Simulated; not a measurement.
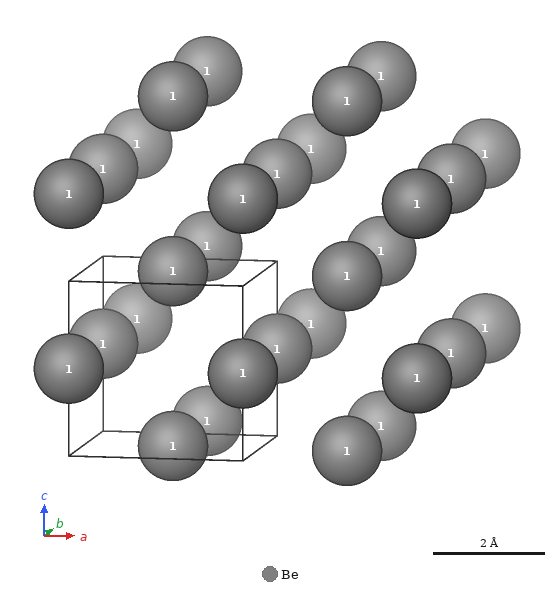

The starting point is a symmetric starting cell of Be (made from another compound by putting Be in place of Ca). The picture is a spheres-only view of the conventional cell (2 times the calculation's cell), repeated 2 × 2 × 2 with one cell outlined, seen slightly off an axis. Lengths and directions refer to the drawn axes.

All numbers below come from an electronic-structure code, DFT PBEsol, scalar-relativistic, plane waves, PAW. (plane-wave cutoff 420 eV; k-point mesh 18 × 18 × 18; occupations gaussian; smearing width 0.1 eV; no spin polarisation)

Change: All lengths are scaled by +1.4 % (volume +4.2 %), the atoms keeping their fractional coordinates. No relaxation follows. The starting cell wasn't computed here and needn't be at equilibrium, so the pressure needn't be due to the change alone.

Input
```yaml
crystal:
  lattice:
    - [-1.6258053578, 1.6258053578, 1.6191036119]
    - [1.6258053578, -1.6258053578, 1.6191036119]
    - [1.6258053578, 1.6258053578, -1.6191036119]
  atoms:
    - { symbol: Be, position: [0.5, 0.5, 0.0] }
basis:
  ecutwfc: 420
kpoints:
  mp_grid: { grid: [18, 18, 18] }
hamiltonian:
  xc: pbesol
scf:
  occupations: { method: gaussian, width: 0.1 }
output:
  forces: true
  stress: true
  eigenvalues: true
```

Command:
```bash
dft run input.yaml --threads 1 --pin off --max-ram 1331MiB --backend cpu --events-out ev --progress --plain --runs-dir out
```

Q: What is the effect?

A: The pressure is −24.3 GPa (not all of it need come from the change, since the unchanged cell can be under pressure at this level too). The principal stresses (compression positive) are −24.5 GPa along c and −24.2 GPa across it. All forces vanish by symmetry. The space group stays I4/mmm (No. 139).

Drawn alike, the variant:

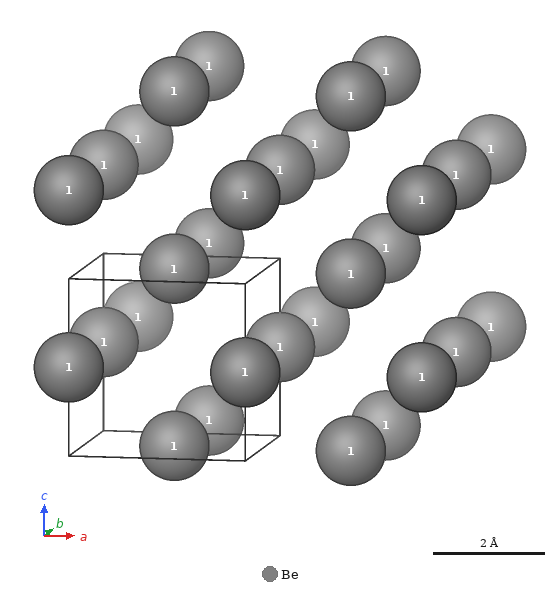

The PBEsol single point behind this took 2.2 s (wall time) on one thread (processor not recorded). The program was a development build.
